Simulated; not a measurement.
## A series of single points on Al3Cu

System: Al3Cu (4 atoms in the cell).
Method: DFT PBE, scalar-relativistic, plane waves, PAW, PAW set soft_1, no spin polarisation.

The 6 runs differ only in the geometry, by a strain of the cell at fixed fractional positions. Against run 3, the strain is εxx = −0.48 η, εyy = −0.48 η and εzz = η. The structure derives from a Materials Project entry.

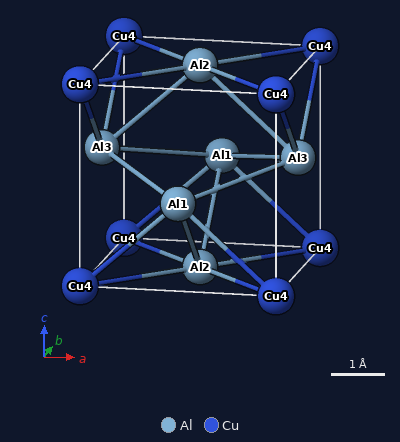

Figure 1. The structure of run 3 (ball-and-stick view of the cell of the calculation, set on other vectors, seen slightly off an axis; atoms are numbered from 1 in the order of the input). An atom can appear more than once, as a periodic image.

## Input of run 3
```yaml
crystal:
  lattice:
    - [3.9743821163, 0.0, 0.0]
    - [0.0, 3.9743821163, 0.0]
    - [0.0, 0.0, 3.8370770652]
  atoms:
    - { symbol: Al, position: [0.0, 0.4328007242, 0.5] }
    - { symbol: Al, position: [0.5, 0.0, 0.5] }
    - { symbol: Al, position: [0.5, 0.5671992758, 0.0] }
    - { symbol: Cu, position: [0.0, 0.0, 0.0] }
basis:
  ecutwfc: 520.0
kpoints:
  mp_grid: { grid: [10, 10, 10] }
hamiltonian:
  xc: pbe
  pseudopotentials: { kind: paw, paw: { folder: soft_1 } }
scf:
  occupations: { method: gaussian, width: 0.15 }
output:
  forces: true
  stress: true
  eigenvalues: true
```

Command:
```bash
dft run input.yaml --threads 2 --pin off --max-ram 4096MiB --backend cpu --events-out ev --progress --plain --runs-dir out
```

Run 2 differs from it as follows:
```diff
-    - [3.9743821163, 0.0, 0.0]
-    - [0.0, 3.9743821163, 0.0]
-    - [0.0, 0.0, 3.8370770652]
+    - [4.0203468973, 0.0, 0.0]
+    - [0.0, 4.0203468973, 0.0]
+    - [0.0, 0.0, 3.745147503]
```

## Results, with one run withheld

| run | strain parameter η (%) | free energy per atom, from the lowest run given (meV) | pressure (GPa) |
| --- | --- | --- | --- |
| 1 | −4.7814 | 31.04 | 3.72 |
| 2 | −2.3958 | ? | ? |
| 3 | 0.0000 | 3.37 | 2.98 |
| 4 | 2.3856 | 0.00 | 2.86 |
| 5 | 4.7712 | 6.60 | 3.00 |
| 6 | 9.5526 | 42.83 | 4.01 |

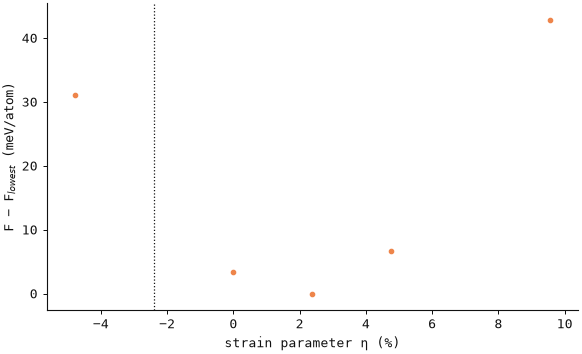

Figure 2. Free energy per atom of the runs given; the dotted line marks run 2.

What should run 2 give?

A cubic polynomial in the coordinate, fitted to the 5 runs given, misses them by at most 0.61 meV per atom. With x = η − 2.3856, it reads F = 0.61216 + 0.65884 x + 0.70788 x² + 0.0031865 x³ (meV per atom). At run 2 it gives 13.30 meV per atom, and the run itself gives 14.52. The fit has its minimum at η = 1.9188 %.

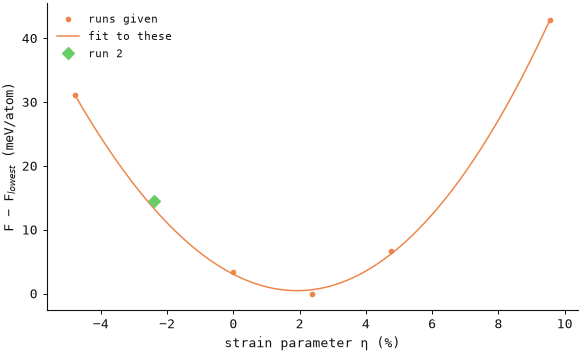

Figure 3. The fit and the withheld run.

## Output, shortened to warnings, some set-up lines, iterations and results (run 2)
```
Basis set: ecut = 520 eV, 1653 PW (Γ), exchange–correlation on 60×60×60 points (8 copies of the dense FFT grid, shifted against one another)
Symmetry: 4 space group operations
k-points: 216 of 1000 (time reversal used)
Initial density: superposition of atomic densities (chi_scale 0.1, normalization cell, long waves kept (reshape's long-wave potential 0.00 eV rms))
[...]
SCF iter   1: F=—  HF=-8242.234741 eV  |F-HF|=—  |Δ(HF+E_count)|=         —  Δρ=3.91e-1  dr2=7.26e1  ethr=3.10e-3  ⟨swp⟩=5.8  Hψ=19866  notcnv=0
SCF iter   2: F=—  HF=-8238.860522 eV  |F-HF|=—  |Δ(HF+E_count)|=    3.37e0  Δρ=1.65e-1  dr2=1.48e1  ethr=3.10e-3  ⟨swp⟩=2.0  Hψ=9289  notcnv=0
SCF iter   3: F=—  HF=-8237.851355 eV  |F-HF|=—  |Δ(HF+E_count)|=    1.01e0  Δρ=7.11e-2  dr2=3.15e0  ethr=3.10e-3  ⟨swp⟩=2.3  Hψ=6871  notcnv=0  defer=12
SCF iter   4: F=—  HF=-8237.579035 eV  |F-HF|=—  |Δ(HF+E_count)|=   2.72e-1  Δρ=2.95e-2  dr2=5.90e-1  ethr=3.10e-3  ⟨swp⟩=2.1  Hψ=6046  notcnv=0  defer=16
SCF iter   5: F=—  HF=-8237.491432 eV  |F-HF|=—  |Δ(HF+E_count)|=   8.76e-2  Δρ=7.37e-3  dr2=2.71e-2  ethr=2.11e-3  ⟨swp⟩=2.1  Hψ=6122  notcnv=0  defer=18
SCF iter   6: F=—  HF=-8237.491773 eV  |F-HF|=—  |Δ(HF+E_count)|=   3.41e-4  Δρ=2.39e-3  dr2=3.83e-3  ethr=9.67e-5  ⟨swp⟩=1.1  Hψ=4689  notcnv=0  defer=17
SCF iter   7: F=—  HF=-8237.491062 eV  |F-HF|=—  |Δ(HF+E_count)|=   7.11e-4  Δρ=1.26e-3  dr2=7.29e-4  ethr=1.37e-5  ⟨swp⟩=2.2  Hψ=5794  notcnv=0  defer=17
SCF iter   8: F=—  HF=-8237.490991 eV  |F-HF|=—  |Δ(HF+E_count)|=   7.11e-5  Δρ=4.08e-4  dr2=8.36e-5  ethr=2.60e-6  ⟨swp⟩=1.0  Hψ=3860  notcnv=0  defer=17
SCF iter   9: F=—  HF=-8237.490959 eV  |F-HF|=—  |Δ(HF+E_count)|=   3.13e-5  Δρ=1.29e-4  dr2=8.35e-6  ethr=2.99e-7  ⟨swp⟩=1.0  Hψ=3885  notcnv=0  defer=17
SCF iter  10: F=—  HF=-8237.490958 eV  |F-HF|=—  |Δ(HF+E_count)|=   1.02e-6  Δρ=1.46e-5  dr2=1.01e-7  ethr=3.57e-10  ⟨swp⟩=4.3  Hψ=18868  notcnv=0
SCF iter  11: F=-8237.490958 eV  HF=-8237.490958 eV  |F-HF|=1.04e-10  |Δ(HF+E_count)|=   1.43e-8  Δρ=5.02e-7  dr2=1.17e-10  ethr=3.57e-10  ⟨swp⟩=3.9  Hψ=11576  notcnv=0
SCF 1 converged in 11 iterations: F = -8237.490958 eV  dr2 = 1.17e-10
SCF converged after 11 iterations
Free energy (F): -8237.490958 eV
Harris-Foulkes:  -8237.490958 eV  (|F-HF|=1.04e-10)
Internal energy: -8237.472230 eV  (E = F + TS)
E sigma→0 (E₀):  -8237.481594 eV
Entropy (-TS):   -0.018728 eV (-4.682 meV/atom)
Fermi energy:    9.811074 eV
--- Per-component energies (eV) ---
  E_band       = -457.895120
  E_kinetic    = 330.665679
  E_local      = -6523.665673  (includes V_loc(G=0)·N_el)
  E_nonlocal   = 919.713101
  E_hartree    = 2872.515222
  E_xc         = -182.699939
  E_vxc        = -177.411398  (∫ρ·V_xc dr)
  E_paw        = -3223.402009  (= ΣΔE_a)
  E_vpaw       = -752.227549  (= ΣTr[D̂ρ^β])
  E_aug_tail   = 0.000367  (compensation charges beyond the density's cutoff)
  E_ewald      = -2430.598978
  E_smearing   = -0.018728  (= −TS)
  E_closure    = -0.000000  (closes the sum)
  Σ components = -8237.490958   (vs F -8237.490958, Δ=0.00e0)
--- Forces (eV/Å), atoms counted from 1 ---
  atom   1  Al     0.00000000     1.05228514     0.00000000
  atom   2  Al     0.00000000     0.46616819     0.00000000
  atom   3  Al     0.00000000    -1.26993777     0.00000000
  atom   4  Cu     0.00000000    -0.24851753     0.00000000
  max |Σ_I F_I| component: 1.98e-6 eV/Å
--- Stress (GPa, compression-positive) ---
       -0.432136       0.000000       0.000000
        0.000000       3.067860       0.000000
        0.000000       0.000000       7.285521
  P = ⅓ Tr σ = 3.3071 GPa (33.071 kbar)
```

Cost: 6 timed runs behind this (PBE single point; inputs of 4 atoms) took 19 to 36 s of wall time each (median 33 s), on 2 threads of Arm Neoverse N1. The hosts were shared, and the program was a development build.
